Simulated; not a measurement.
# Calculations on OsO2

## 1. Relaxation

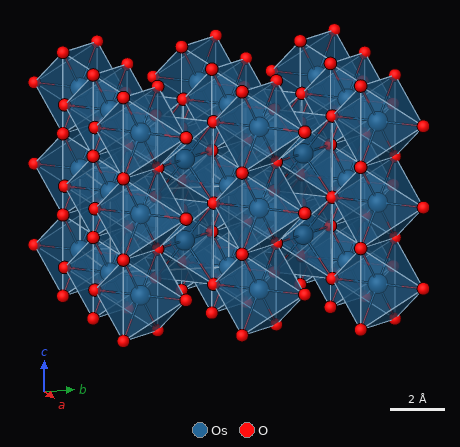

This is the input geometry for a relaxation of crystalline OsO₂ (set up in P4_2/mnm). Style: polyhedral. Shown: the cell of the calculation, repeated 2 × 2 × 2 with one cell outlined, slightly off an axis.

Case: uniaxial strain along c of -4.0 %; a, b and atoms relaxed.

Computed with an electronic-structure code, DFT PBE, scalar-relativistic, plane waves, PAW.

The input:
```yaml
crystal:
  lattice:
    - [4.5539080001, 0.0, 0.0]
    - [0.0, 4.5539080001, 0.0]
    - [0.0, 0.0, 3.0773414213]
  atoms:
    - { symbol: Os, position: [0.0, 0.0, 0.0] }
    - { symbol: Os, position: [0.5, 0.5, 0.5] }
    - { symbol: O, position: [0.3061607254, 0.3061607254, 0.0] }
    - { symbol: O, position: [0.1938392746, 0.8061607254, 0.5] }
    - { symbol: O, position: [0.8061607254, 0.1938392746, 0.5] }
    - { symbol: O, position: [0.6938392746, 0.6938392746, 0.0] }
basis:
  ecutwfc: 420
kpoints:
  mp_grid: { grid: [8, 8, 12] }
hamiltonian:
  xc: pbe
scf:
  occupations: { method: gaussian, width: 0.1 }
output:
  forces: true
  stress: true
  eigenvalues: true
relax:
  adjacent_minimum: "off"
  f_tol: 0.008
  max_steps: 40
  cell: { stress_tol: 0.015, fix: [c, angles] }
```

Run as
```bash
dft run input.yaml --threads 1 --pin off --max-ram 2560MiB --backend cpu --events-out ev --progress --plain --runs-dir out
```

Where does the relaxation end?

Over 4 accepted moves (6 points after the start) the energy falls by 3.9 meV per atom. Largest force component: 0.26 eV/Å at the start, under 0.0001 eV/Å at the end. The pressure goes from 9.75 to 4.85 GPa. At 2 points the geometry stayed and the basis and grid were re-selected for the new cell (energy shift of 0.8 meV per atom at most each time). The largest moves relative to the cell, 0.019 Å, are those of O3, O4, O5 and O6. O4 goes along [1 −1 0]. Os stays in place. Cell: a = b 4.554 → 4.588 Å (+0.8 %), c unchanged at 3.077 Å. Volume +1.5 %. Among the contacts that change: Os1–O4 1.981 → 1.999 Å. The space group stays P4_2/mnm (No. 136).

## 2. Relaxation

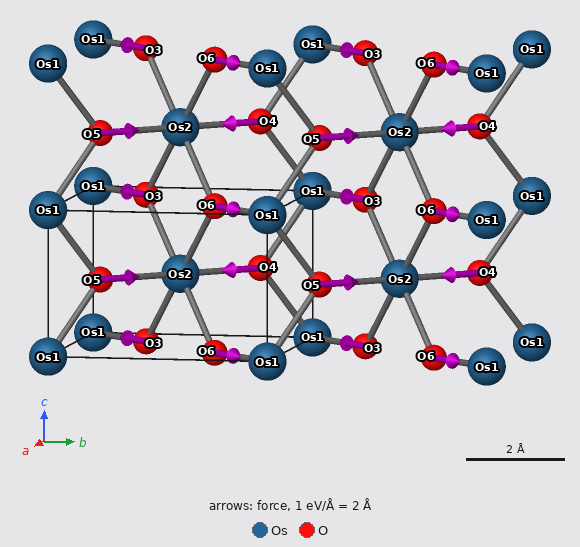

Starting geometry of crystalline OsO₂ (set up in P4_2/mnm) with the computed forces as purple arrows. A ball-and-stick model of the cell of the calculation, repeated 1 × 2 × 2 with one cell outlined, seen slightly off an axis.

Case: uniaxial strain along c of -6.0 %; a, b and atoms relaxed.

Level of theory: DFT PBE, scalar-relativistic, plane waves, PAW. Settings: plane-wave cutoff 420 eV; k-point mesh 8 × 8 × 12; occupations gaussian; smearing width 0.1 eV; no spin polarisation; cell relaxed at fixed c, angles; force threshold 0.008 eV/Å; at most 40 steps.

Question: Is this structure relaxed? If not, where do the atoms go?

Answer: It isn't relaxed: the largest force vector, on O atoms, is 0.49 eV/Å. The atoms end up moving mostly along the starting forces (cosine between the two patterns 1.00). The energy falls by 87.5 meV per cell of the calculation in 5 accepted moves (7 points after the start). The largest force component goes from 0.34 to under 0.0001 eV/Å. Pressure: 14.66 GPa at the start and 2.38 GPa at the end. The SCF was repeated twice at an unchanged geometry on a basis and grid sized afresh for the cell, which shifted the energy by 12.9 meV per cell of the calculation at most. The largest moves relative to the cell, 0.033 Å, are those of O3, O4, O5 and O6. O6 goes along [1 1 0]. Os stays in place. The drawn cell changes as follows: a = b 4.576 → 4.660 Å (+1.8 %), c unchanged at 3.013 Å; the volume changes by +3.7 %. Some distances before and after: Os1–O4 1.973 → 2.009 Å. Bond angles that change, for instance: Os2–O3–Os2 99.6° → 97.1°, O4–Os1–O4 99.6° → 97.1°, O4–Os1–O5 80.4° → 82.9°. The space group stays P4_2/mnm (No. 136).

## 3. A change

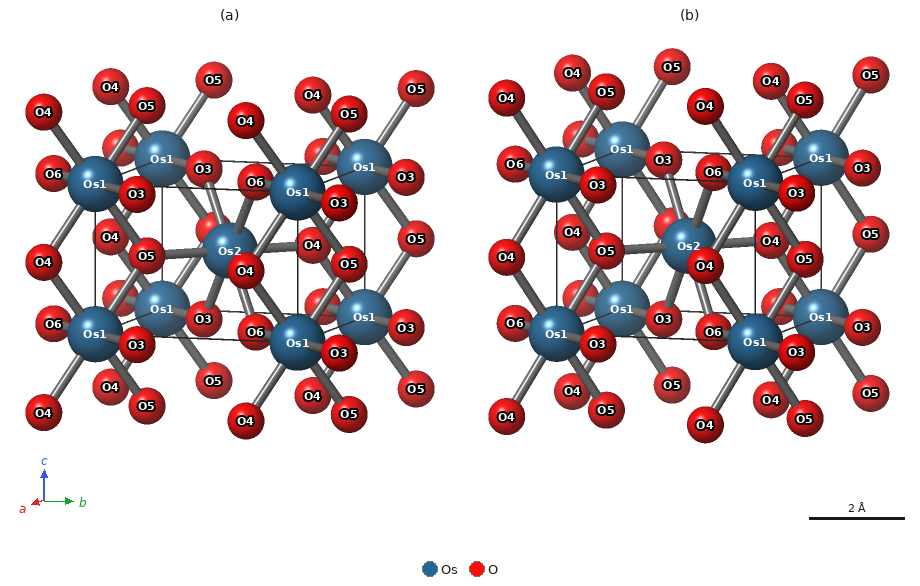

Left: crystalline OsO2 (set up in P4_2/mnm). Right: the same structure after one change, at the same scale. The picture is a ball-and-stick view of the cell of the calculation, seen slightly off an axis.

Method: DFT PBE, scalar-relativistic, plane waves, PAW. Settings: plane-wave cutoff 420 eV; k-point mesh 8 × 8 × 12; occupations gaussian; smearing width 0.1 eV; no spin polarisation.

### What distinguishes the right structure from the left one?

Uniaxial strain along c, +6.0 %, is applied. The a and b axes and the atoms are relaxed.

### How do the computed properties respond?

The volume changes by +2.4 %, with a = b 4.509 → 4.431 Å (−1.7 %), c 3.206 → 3.398 Å (+6.0 %). The largest moves relative to the cell, 0.021 Å, are those of O3, O4, O5 and O6. O3 goes along [1 1 0]. Os stays in place. Among the bonded contacts that change: O–Os 2.016 → 2.069 Å, O–Os 1.965 → 1.952 Å. The space group stays P4_2/mnm (No. 136). The energy rises by 57.5 meV per atom. Pressure: 0.0 GPa before, −9.6 GPa after. The principal stresses (compression positive) are −28.9 GPa along c and none across it.

## 4. Series

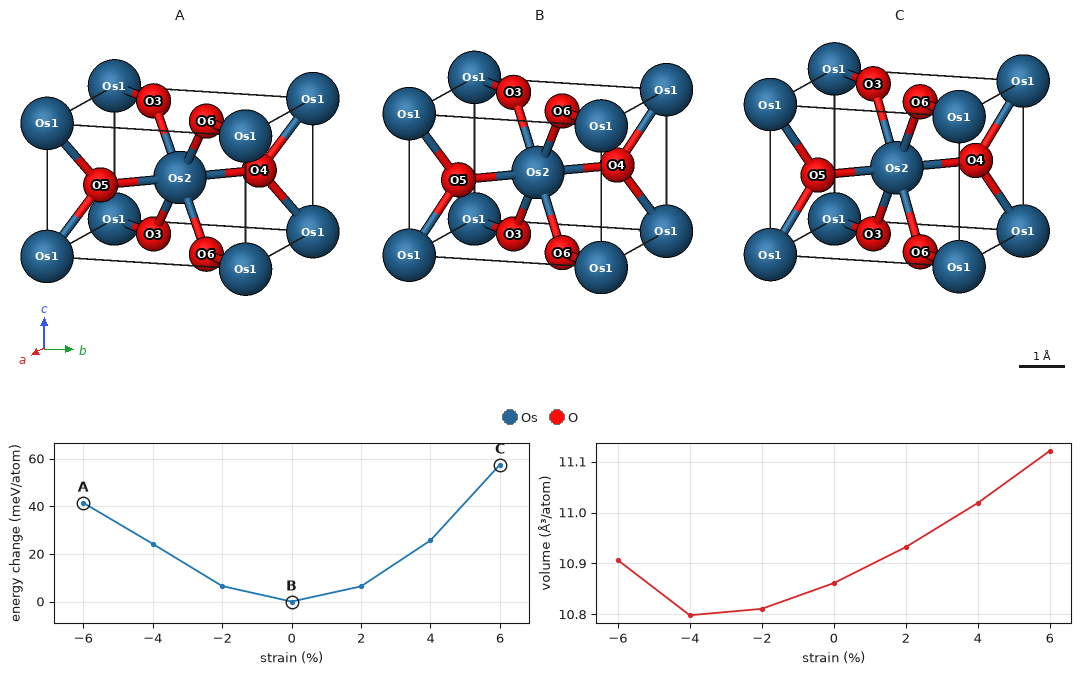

Members of a series of calculations on crystalline OsO₂ (set up in P4_2/mnm), marked on the first curve. The picture is a ball-and-stick view of the cell of the calculation, seen slightly off an axis.

Computed with DFT PBE, scalar-relativistic, plane waves, PAW. Settings: plane-wave cutoff 420 eV; k-point mesh 8 × 8 × 12; occupations gaussian; smearing width 0.1 eV; no spin polarisation.

Describe the series.

Answer. Uniaxial strain along c; a, b and atoms relaxed. A (strain −6.0 %): energy change 41.5 meV/atom, volume 10.91 Å³ per atom. B (strain 0.0 %): energy change 0.0 meV/atom, volume 10.86 Å³ per atom. C (strain 6.0 %): energy change 57.5 meV/atom, volume 11.12 Å³ per atom. The rest compares A with C. The volume changes by +2.0 %, with a = b 4.660 → 4.431 Å (−4.9 %), c 3.013 → 3.398 Å (+12.8 %). Near-neighbour distances before and after: O–Os 2.009 → 2.069 Å, O–Os 1.966 → 1.952 Å.

Wall times with 6 atoms in the input, where recorded: PBE single point, 8.1 s on one thread of Arm Neoverse V2; PBE cell relaxation (6 runs), 83 s to 1.9 min each on one thread of Arm Neoverse V1. This isn't a like-for-like benchmark. The hosts were shared, so the times are rough. The program was a development build.
